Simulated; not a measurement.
```
Ga N
1.0
     0.00027    4.18041   -4.18102
    -4.18058    0.00013   -4.18062
    -4.18076    4.18019    0.00005
Ga N
8 8
Direct
  0.50004 0.49993 0.00003
  0.00003 0.49992 0.00003
  0.50000 0.00012 0.99989
  0.00002 0.99989 0.00004
  0.49992 0.50031 0.49989
  0.00002 0.49994 0.50007
  0.50002 0.00011 0.50004
  0.99988 0.00010 0.50003
  0.75022 0.74982 0.24986
  0.25002 0.74978 0.24997
  0.75006 0.25010 0.24987
  0.25023 0.24943 0.25024
  0.74981 0.75042 0.74975
  0.24989 0.74985 0.75020
  0.74999 0.25019 0.75001
  0.24985 0.25012 0.75008
```

Space group Fm-3m; a structure from a database of computed crystals, not necessarily the ambient phase; changed on purpose from its base cell (atom 5 moved 0.75 A; relaxed back).

Theory: DFT LDA, scalar-relativistic, plane waves, PAW.

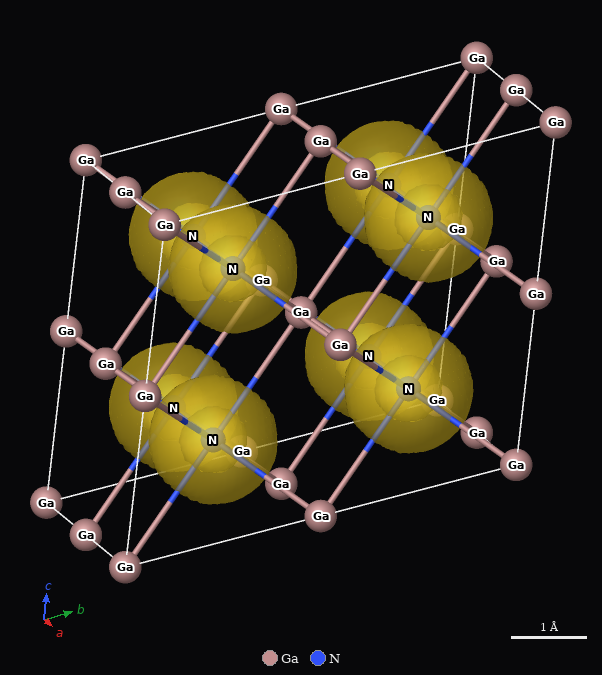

GaN. Isosurface of the ELF at 0.7 (yellow), seen slightly off an axis. Only the valence region is drawn (cores and ρ < 0.01 e/Å³ removed). Sticks mark near contacts.

In a PAW calculation such maps are meaningful between the atoms, not at the nuclei.

### Describe the localisation domains.

The ELF exceeds this value in eight regions wrapped around N (the valence shell of each), counted in one cell of 16 atoms. Regions shared between cells count once. Profiles from the grid: Ga–N (2.09 Å): the ELF peaks at about 0.80 in the valence shell of N, 0.7 Å from its nucleus, and is about 0.35 at the midpoint.

Timing: the LDA cell relaxation behind this (16 atoms in its input) took 11 min (wall time) on 2 threads of Arm Neoverse V2, with a peak memory of 1.2 GiB. The command was `dft run input.yaml --threads 2 --pin off --max-ram 5120MiB --backend cpu --events-out ev --progress --plain --runs-dir out`. The host was shared, and the program was a development build.
